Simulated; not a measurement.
**Ba$_{6}$Ti$_{6}$O$_{17}$ (cell with a defect): density, localisation and related maps**

The calculation's input:

```
crystal:
  lattice:
    - [3.9499157002, 0.0, -5.6773130363]
    - [-3.9499157002, 0.0, -5.6773130363]
    - [0.0, 8.4853545153, -2.8386565182]
  atoms:
    - { symbol: Ba, position: [0.331517391, 0.331517391, 0.6666666667] }
    - { symbol: Ba, position: [0.1648507243, 0.1648507243, 0.3333333333] }
    - { symbol: Ba, position: [0.9981840577, 0.9981840577, 1.0] }
    - { symbol: Ba, position: [0.831517391, 0.831517391, 0.6666666667] }
    - { symbol: Ba, position: [0.6648507243, 0.6648507243, 0.3333333333] }
    - { symbol: Ba, position: [0.4981840577, 0.4981840577, 0.0] }
    - { symbol: Ti, position: [0.8222113616, 0.3293068911, 0.6625246384], spin: 1.0 }
    - { symbol: Ti, position: [0.6584271249, 0.1584271249, 0.3333333333] }
    - { symbol: Ti, position: [0.4809594507, 0.9907298478, 1.0069106291], spin: 1.0 }
    - { symbol: Ti, position: [0.3250937915, 0.8250937915, 0.6666666667] }
    - { symbol: Ti, position: [0.1584271249, 0.6584271249, 0.3333333333] }
    - { symbol: Ti, position: [0.9917604582, 0.4917604582, 1.0] }
    - { symbol: O, position: [0.5077864405, 0.0077864405, 0.4970526295] }
    - { symbol: O, position: [0.3411197739, 0.8411197739, 0.1637192962] }
    - { symbol: O, position: [0.1744531072, 0.6744531072, 0.8303859628] }
    - { symbol: O, position: [0.0077864405, 0.5077864405, 0.4970526295] }
    - { symbol: O, position: [0.8411197739, 0.3411197739, 0.1637192962] }
    - { symbol: O, position: [0.7563127553, 0.2563127553, 0.5029473705] }
    - { symbol: O, position: [0.5896460886, 0.0896460886, 0.1696140372] }
    - { symbol: O, position: [0.4229794219, 0.9229794219, 0.8362807038] }
    - { symbol: O, position: [0.2563127553, 0.7563127553, 0.5029473705] }
    - { symbol: O, position: [0.0896460886, 0.5896460886, 0.1696140372] }
    - { symbol: O, position: [0.9229794219, 0.4229794219, 0.8362807038] }
    - { symbol: O, position: [0.5893396217, 0.5893396217, 0.6666666667] }
    - { symbol: O, position: [0.422672955, 0.422672955, 0.3333333333] }
    - { symbol: O, position: [0.2560062883, 0.2560062883, 1.0] }
    - { symbol: O, position: [0.0893396217, 0.0893396217, 0.6666666667] }
    - { symbol: O, position: [0.922672955, 0.922672955, 0.3333333333] }
    - { symbol: O, position: [0.7560062883, 0.7560062883, 1.0] }
  host:
    lattice:
      - [3.9499157002, 0.0, 0.0]
      - [0.0, 2.8284515051, 2.8386565182]
      - [0.0, -2.8284515051, 2.8386565182]
    atoms:
      - { symbol: Ba, position: [0.0, 0.0036318847, 0.0036318847] }
      - { symbol: Ti, position: [0.5, 0.5164790836, 0.5164790836] }
      - { symbol: O, position: [0.5, 0.9814797485, 0.49032186] }
      - { symbol: O, position: [0.5, 0.49032186, 0.9814797485] }
      - { symbol: O, position: [0.0, 0.4879874233, 0.4879874233] }
basis:
  ecutwfc: 420
  xc_grid: 2
kpoints:
  mp_grid: { grid: [2, 2, 2], shift: [0.5, 0.5, 0.5] }
hamiltonian:
  xc: pbesol
scf:
  occupations: { method: gaussian, width: 0.02 }
  lower_state_search: "off"
output:
  forces: true
  stress: false
  eigenvalues: true
  populations: true
  charged_corrections: { defect_position: [0.67445311, 0.17445311, 0.83038596] }
  write_density: true
  write_potential: true
  elf: true
  volumetric_format: npy
magnetization:
  spin_polarized: true
relax:
  adjacent_minimum: "off"
  f_tol: 0.03
  max_steps: 40
```

Launched as:

```sh
dft run input.yaml --threads 8 --pin off --max-ram 16384MiB --backend cpu --events-out ev --progress --plain --runs-dir out
```

The fields are those of the run's last geometry, not of the input's.

Spin-polarised.

All numbers below come from an electronic-structure code, DFT PBEsol, scalar-relativistic, plane waves, PAW.

In a PAW calculation such maps are meaningful between the atoms, not at the nuclei.

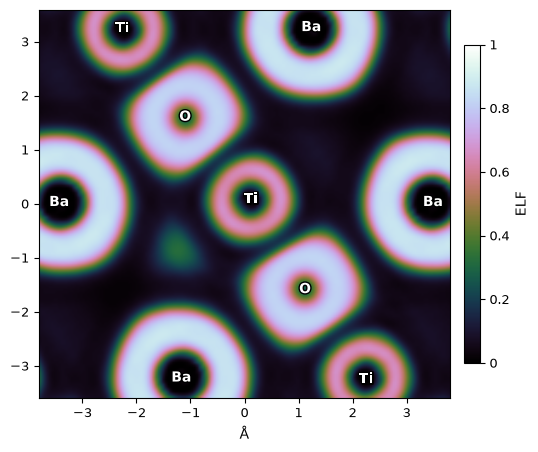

Figure 1. Electron localisation function on the (001) plane of the calculation cell.

**Interpret the plot.**

Atoms in the plane: Ba, Ti and O. Ti–O (1.96 Å): the ELF peaks at about 0.80 in the valence shell of O, 0.6 Å from its nucleus, and is about 0.20 at the midpoint (no shared electron pair shows on this line). Ti–O (2.01 Å): the ELF peaks at about 0.80 in the valence shell of O, 0.6 Å from its nucleus, and is about 0.20 at the midpoint; no localised pair shows between them. The features right at Ba and Ti lie inside the PAW spheres, where the map follows smoothed inner orbitals and isn't to be read closely.

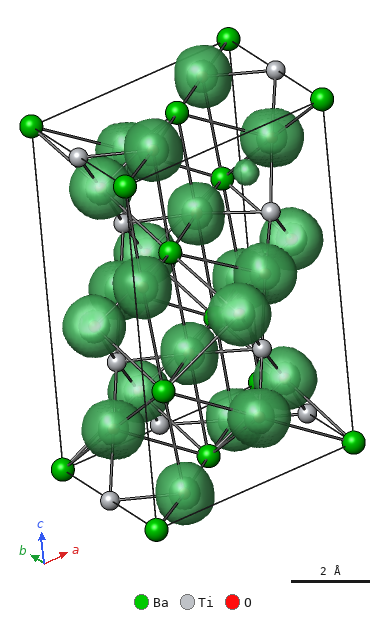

Figure 2. Isosurface of the ELF at 0.75 (green), seen slightly off an axis. Core shells and regions of very low density are left out. Sticks mark near contacts.

**Identify the bonds, lone pairs and shells in this picture.**

The ELF exceeds this value in 17 regions wrapped around O (the valence shell of each) and one pocket between the atoms, centred on no nucleus (multi-centre or interstitial), counted in one cell of 29 atoms. Regions shared between cells count once. Profiles from the grid: Ti–O (1.84 Å): the ELF peaks at about 0.80 in the valence shell of O, 0.6 Å from its nucleus, and is about 0.25 at the midpoint; no shared electron pair shows on this line. Ba–O (2.76 Å): the ELF is about 0.15 at the midpoint: no shared electron pair shows on this line.

**Metal or insulator at this level of theory?**

It has no gap at the Fermi level at this level of theory.

Timing: the PBEsol relaxation behind this (29 atoms in its input) took 3 min on 8 threads of Arm Neoverse V1, with a peak memory of 2.2 GiB. The machine was shared with other jobs. The program was a development build.
